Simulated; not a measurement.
**Geometry relaxation of CaF2 (part 2 of 2)**

The same run, continued: CaF2 (Fm-3m, 3 atoms in the cell); DFT r2SCAN, scalar-relativistic, plane waves, PAW, no spin polarisation; cutoff 500 eV, 8×8×8 k-mesh, Gaussian smearing of 0.02 eV. The structure derives from a Materials Project entry.

Geometry of the input (Å; fractional positions):
```
0.0000  2.7580  2.7580
2.7580  0.0000  2.7580
2.7580  2.7580  0.0000
Ca 0.0000  0.0000  0.0000
F  0.7500  0.7500  0.7500
F  0.2500  0.2500  0.2500
```

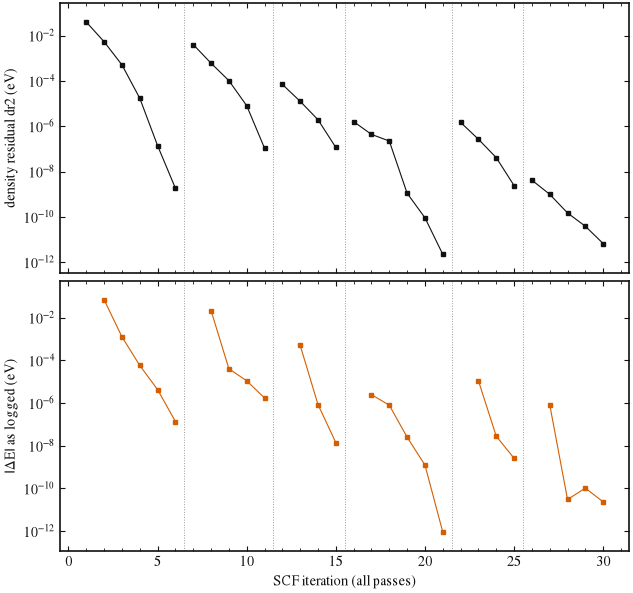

*Convergence of the self-consistent field: density residual dr2 and size of the energy change against the SCF iteration. The dotted lines part the SCF passes of the relaxation: geometry steps, rejected trials and re-solves on a re-selected basis.*

The 6 passes take 4 to 6 iterations each, 30 in all.

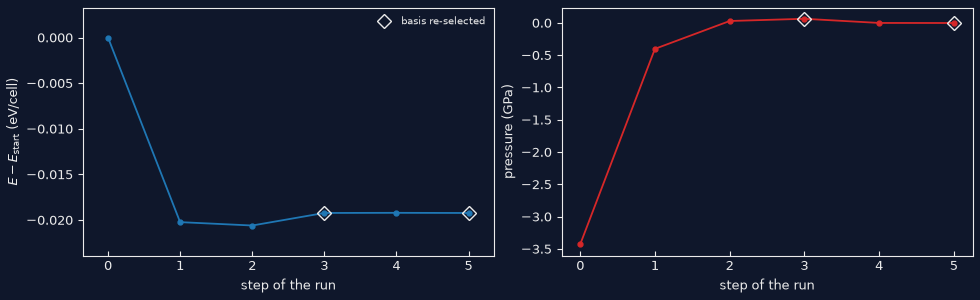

*Progress of the relaxation, step by step (the first geometry is step 0 here and step 1 in the log).*

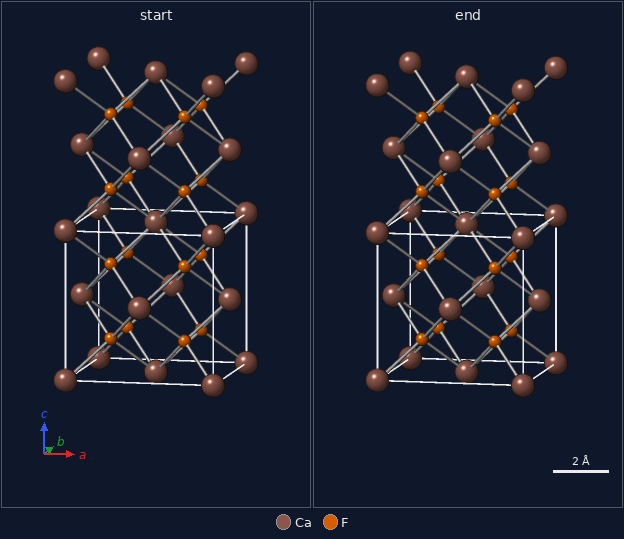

*Before (left) and after (right) the relaxation, at one scale (ball-and-stick view of the cell 4 times as large as that of the calculation, set on its symmetry axes, repeated 1 × 1 × 2, seen slightly off an axis).*

After 3 geometry steps the energy has fallen by 19.2 meV per cell of the calculation. All forces vanish by symmetry, so only the cell relaxes. The pressure goes from −3.43 to 0.00 GPa. 1 further SCF at an unchanged geometry re-selected the plane-wave basis for the new cell. The atoms keep their places relative to the cell (all moves are under 0.005 Å). The drawn cell changes as follows: a = b = c 5.516 → 5.439 Å (−1.4 %); the volume changes by −4.1 %. Distances before and after: Ca1–F2 2.389 → 2.355 Å. The space group stays Fm-3m (No. 225). The energy change given includes the shifts at the re-selections in mid-walk, which come without any move. A last SCF at the same geometry on a re-selected plane-wave basis shifts the energy by next to nothing (0.0 meV per cell of the calculation). (Atoms are counted from 1 in the order of the input.)

```
basis re-selected at this cell: Δ(F+E_penalty+E_count) = -1.695e-5 eV, ΔP = -0.001 GPa vs the last step (what re-selecting the basis moved, of the pressure what is left beyond the Pulay correction that the steps carried, after the strain that the cell walked since its last selection, with what the two solves' SCF thresholds leave and, on support functions, any second-order correction that the steps lacked; it is no measure of the basis error at this ecutwfc). This SCF's stress stands 1.37e-3 GPa from its target on what of the cell is left free (relax.cell.stress_tol is 5.00e-2 GPa) and its largest allowed force component is 2.87e-17 eV/Å (relax.f_tol is 5.00e-3 eV/Å): within both
SCF converged after 5 iterations
Free energy (F): -3448.119666 eV
Harris-Foulkes:  -3448.119666 eV  (|F-HF|=1.36e-12)
Internal energy: -3448.119666 eV  (E = F + TS)
E sigma→0 (E₀):  -3448.119666 eV
Fermi energy:    6.882485 eV
--- Per-component energies (eV) ---
  E_band       = -206.316599
  E_kinetic    = 697.092567
  E_local      = -1780.245925  (includes V_loc(G=0)·N_el)
  E_nonlocal   = 208.409561
  E_hartree    = 634.609928
  E_xc         = -297.509058
  E_vxc        = -429.499205  (∫ρ·V_xc dr)
  E_paw        = -1269.963178  (= ΣΔE_a)
  E_vpaw       = -200.191628  (= ΣTr[D̂ρ^β])
  E_aug_tail   = 0.002147  (compensation charges beyond the density's cutoff)
  E_vtau       = 28.896006  (kinetic-family band-sum trace: ∫τ·v_τ [+ j·A + Jᵃ·Aᵃ] dr)
  E_ewald      = -1640.232260
  E_core_change = -0.283448  (= ΣΔE_core)
  E_smearing   = -0.000000  (= −TS)
  E_closure    = 0.000000  (closes the sum)
  Σ components = -3448.119666   (vs F -3448.119666, Δ=0.00e0)
--- Forces (eV/Å), atoms counted from 1 ---
  atom   1  Ca    -0.00000000     0.00000000    -0.00000000
  atom   2  F     -0.00000000    -0.00000000    -0.00000000
  atom   3  F      0.00000000     0.00000000     0.00000000
  max |Σ_I F_I| component: 2.31e-18 eV/Å
--- Stress (GPa, compression-positive) ---
       -0.001371      -0.000000      -0.000000
       -0.000000      -0.001371      -0.000000
       -0.000000      -0.000000      -0.001371
  P = ⅓ Tr σ = -0.0014 GPa (-0.014 kbar)
--- Band table (eV; the first three rows and the last of 29) ---
  k-point 0: bands = ["-34.3186", "-18.2252", "-17.4598", "-14.3791", "-14.3791", "-14.3791", "0.7320", "0.7320", "0.7320", "2.6057", "2.6057", "2.6057", "10.8983", "12.9089", "12.9089", "15.1327"]
  k-point 1: bands = ["-34.3134", "-18.2536", "-17.4985", "-14.3855", "-14.3855", "-14.3236", "0.8032", "0.8032", "0.8607", "2.4294", "2.5344", "2.5344", "11.2953", "12.9381", "12.9381", "14.9780"]
  k-point 2: bands = ["-34.3008", "-18.2968", "-17.6213", "-14.4010", "-14.4010", "-14.1819", "0.9905", "0.9905", "1.1653", "2.0555", "2.3519", "2.3519", "12.1967", "13.0085", "13.0085", "14.7217"]
  k-point 28: bands = ["-34.2711", "-18.1555", "-18.1555", "-14.4904", "-14.1049", "-14.1049", "0.5925", "0.7076", "1.8130", "1.8130", "2.5950", "2.7715", "11.9899", "13.4860", "13.8058", "13.8058"]
--- Relaxed structure (4 steps of the walk, 4 accepted, 2 SCFs on fresh bases) ---
  F+E_penalty+E_count = -3448.11966612 eV   max|allowed force component| = 2.872e-17 eV/Å   (the final SCF, on the basis selected at the relaxed cell)
  cell:  # Å, volume = 40.2299 Å³
    - [1.0190744065791179e-34, 2.7196081862876356, 2.7196081862876356]
    - [2.7196081862876356, -3.5030682726157174e-34, 2.7196081862876356]
    - [2.7196081862876356, 2.7196081862876356, 1.3375351586350922e-34]
  atoms:
    - { symbol: Ca, position: [6.953384723762608e-34, -5.3758446747675075e-34, -2.2466591162462825e-34] }
    - { symbol: F, position: [0.7499999999999998, 0.7499999999999998, 0.7499999999999998] }
    - { symbol: F, position: [0.24999999999999997, 0.24999999999999997, 0.24999999999999997] }
```

## Trajectory as extended XYZ (Å, eV, eV/Å), 6 frames, from step=1 to step=6
```
3
Lattice="0.0000 2.7580 2.7580 2.7580 0.0000 2.7580 2.7580 2.7580 0.0000" Properties=species:S:1:pos:R:3:forces:R:3 step=1 energy=-3448.10044 pressure_GPa=-3.43
Ca    0.0000    0.0000    0.0000    0.0000   0.0000   0.0000
F     4.1370    4.1370    4.1370    0.0000   0.0000   0.0000
F     1.3790    1.3790    1.3790    0.0000   0.0000   0.0000
3
Lattice="0.0000 2.7234 2.7234 2.7234 0.0000 2.7234 2.7234 2.7234 0.0000" Properties=species:S:1:pos:R:3:forces:R:3 step=2 energy=-3448.12067 pressure_GPa=-0.40
Ca    0.0000    0.0000    0.0000    0.0000   0.0000   0.0000
F     4.0851    4.0851    4.0851    0.0000   0.0000   0.0000
F     1.3617    1.3617    1.3617    0.0000   0.0000   0.0000
3
Lattice="0.0000 2.7189 2.7189 2.7189 0.0000 2.7189 2.7189 2.7189 0.0000" Properties=species:S:1:pos:R:3:forces:R:3 step=3 energy=-3448.12104 pressure_GPa=0.03
Ca    0.0000    0.0000    0.0000    0.0000   0.0000   0.0000
F     4.0784    4.0784    4.0784    0.0000   0.0000   0.0000
F     1.3595    1.3595    1.3595    0.0000   0.0000   0.0000
3
Lattice="0.0000 2.7189 2.7189 2.7189 0.0000 2.7189 2.7189 2.7189 0.0000" Properties=species:S:1:pos:R:3:forces:R:3 step=4 energy=-3448.11966 pressure_GPa=0.06
Ca    0.0000    0.0000    0.0000    0.0000   0.0000   0.0000
F     4.0784    4.0784    4.0784    0.0000   0.0000   0.0000
F     1.3595    1.3595    1.3595    0.0000   0.0000   0.0000
3
Lattice="0.0000 2.7196 2.7196 2.7196 0.0000 2.7196 2.7196 2.7196 0.0000" Properties=species:S:1:pos:R:3:forces:R:3 step=5 energy=-3448.11965 pressure_GPa=-0.00
Ca    0.0000    0.0000    0.0000    0.0000   0.0000   0.0000
F     4.0794    4.0794    4.0794    0.0000   0.0000   0.0000
F     1.3598    1.3598    1.3598    0.0000   0.0000   0.0000
3
Lattice="0.0000 2.7196 2.7196 2.7196 0.0000 2.7196 2.7196 2.7196 0.0000" Properties=species:S:1:pos:R:3:forces:R:3 step=6 energy=-3448.11967 pressure_GPa=-0.00
Ca    0.0000    0.0000    0.0000    0.0000   0.0000   0.0000
F     4.0794    4.0794    4.0794    0.0000   0.0000   0.0000
F     1.3598    1.3598    1.3598    0.0000   0.0000   0.0000
```

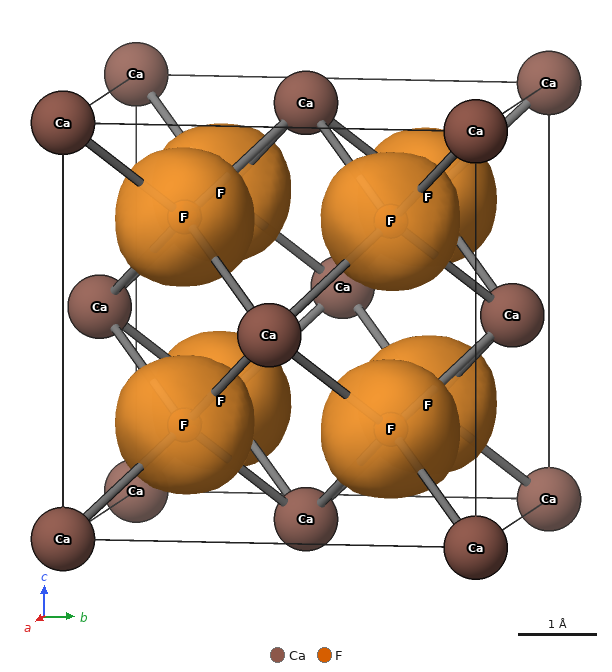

*Isosurface of the ELF at 0.6 (orange), seen slightly off an axis. Only the valence region is drawn (cores and ρ < 0.01 e/Å³ removed). Sticks mark near contacts. The outline is the cell set on symmetry axes.*

Values along some short contacts: Ca–F (2.36 Å): the ELF is about 0.05 at the midpoint, which marks two separate closed shells. The fields are those of the smooth PAW valence density.

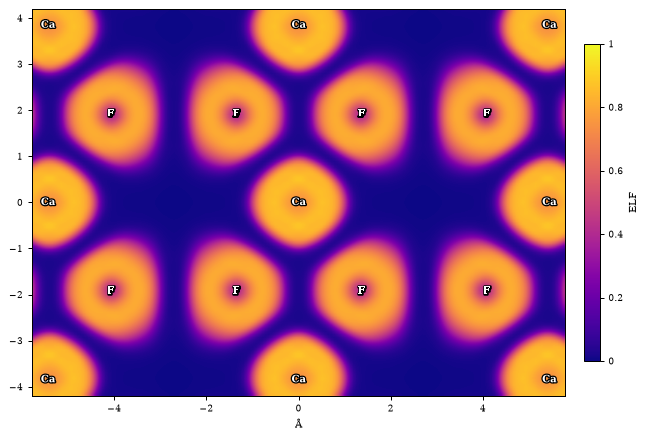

*Electron localisation function on the (110) plane of the conventional cell.*

The plane passes through Ca and F nuclei. Ca–F (2.36 Å): the ELF is about 0.05 at the midpoint, as expected for ionic bonding with no shared pair. The strong features right at Ca lie inside the PAW spheres (semicore, d or f shells) and say nothing about bonding.

Timing: a run of the r2SCAN cell relaxation behind this (3 atoms in its input) needed 5.6 s on 8 threads of Intel Xeon at 2.7 GHz, with a peak memory of 0.5 GiB. Command: `dft run input.yaml --threads 8 --pin off --max-ram 20480MiB --backend cpu --events-out ev --progress --plain --runs-dir out`. The host was shared, and the program was a development build.
